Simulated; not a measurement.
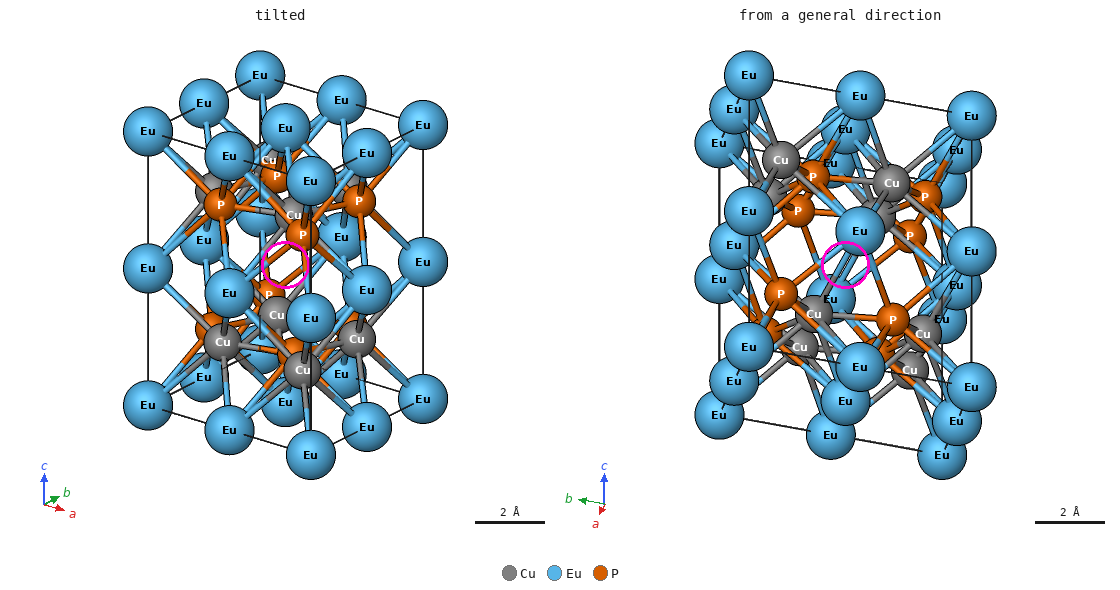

We look at a ball-and-stick model of the crystal slightly off an axis and from a general direction. The frame is the supercell; atoms at its boundary are shown with their periodic copies. The host is EuCuP, in a cell of 24 sites, and the cell is neutral. A ring marks the defect's site.

Q: Describe the defect.

A: An europium vacancy. Around the empty site lie six Cu and six P at about 3.0 to 3.2 Å.

The atoms were relaxed in the host's cell with DFT PBE, scalar-relativistic, plane waves, PAW.

Cost: the PBE relaxation behind this took 5.7 min of wall time on 8 threads of Intel Xeon 6975P-C (Granite Rapids). Shared machine; development build.
